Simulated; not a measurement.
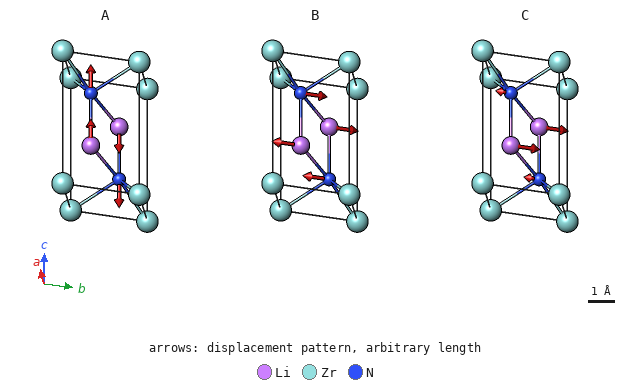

Modes of solid Li₂ZrN₂, space group P-3m1 (No. 164), at the zone centre (one member of each degenerate set). The red arrows are the displacements of the atoms (eigenvector over the root of the mass), of arbitrary overall length and sign. The picture is a ball-and-stick view of the cell of the calculation, seen from a free direction.

All numbers below come from an electronic-structure code, DFT PBE, scalar-relativistic, plane waves, PAW.

Frequencies are those without the non-analytic (LO–TO) term.

Which are infrared-active and which Raman-active?

Answer. A is A₁g, Raman-active by symmetry (616 cm⁻¹). B is E_g, Raman-active by symmetry (404 cm⁻¹). C is E_u, infrared-active by symmetry (432 cm⁻¹). The crystal has a centre of inversion, so no mode is both.

Timing: the PBE phonon run behind this needed 25 min on one thread of Intel Xeon at 2.5 GHz (Skylake/Cascade Lake), with a peak memory of 1.4 GiB. The host was shared with other jobs. The program was a development build.
